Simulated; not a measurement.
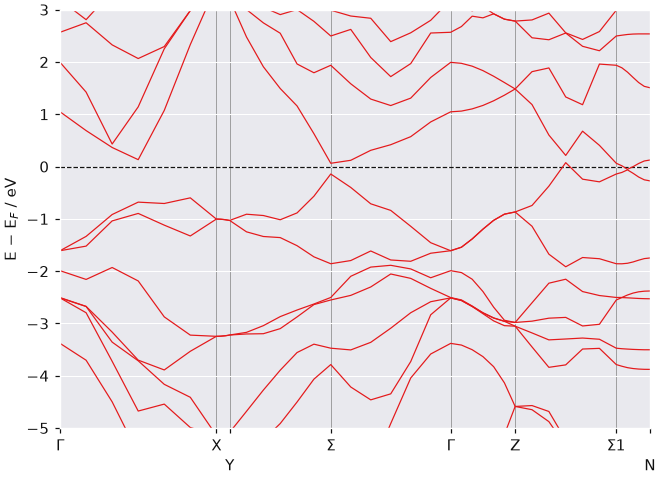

Band structure. Energies are counted from the Fermi level. The path runs straight from each named point to the next. The path has few k points, so lines between them are rough.

> Which Bravais lattice do the labels of the path belong to?

A body-centred tetragonal lattice: the path Γ–X–Y–Σ–Γ–Z–Σ1–N runs through the special points of its Brillouin zone.

System: TaP, space group I4_1md (No. 109), 4 atoms in the primitive cell.

```
Ta P
1.0
    -1.66250    1.66250    5.70070
     1.66250   -1.66250    5.70070
     1.66250    1.66250   -5.70070
Ta P
2 2
Direct
  0.74958 0.74958 0.00000
  0.49958 0.99958 0.50000
  0.16642 0.16642 0.00000
  0.91642 0.41642 0.50000
```

PBEsol, all-electron LAPW, no spin polarisation, no spin-orbit coupling, 8×8×8 k mesh, Fermi-Dirac smearing of 0.05 eV.

> Metal, semiconductor or insulator?

A metal: bands cross the Fermi level along this path.

> Which levels at Z lie nearest to the Fermi level?

At Z the nearest levels lie 0.87 eV below and 1.48 eV above the Fermi level.

Spin-orbit coupling is left out, which matters for Ta. The k mesh is thin for a metal, so its Fermi level is uncertain. The cell is at −4 GPa in this functional. The cell is a database's computed one. Bands are joined in order of energy, so crossings between the computed points show as kinks or gaps. In reduced coordinates of the cell that was run, X is (−0.5, 0.5, 0), Y is (−0.5, 0.5, −0.043), Σ is (−0.271, 0.271, −0.271), Z is (0.5, 0.5, −0.5), Σ1 is (0.271, 0.729, −0.729) and N is (0, 0.5, −0.5).

The PBEsol band structure behind this (4 atoms in its input) took 54 s on 2 threads of Intel Xeon Platinum 8259CL (Skylake/Cascade Lake), with a peak memory of 0.61 GiB. Launch command: `dft run input.yaml --threads 2 --pin off --max-ram 8192MiB --backend cpu --events-out ev --progress --plain --runs-dir out`. The host was shared, so the time is rough. The program was a development build.
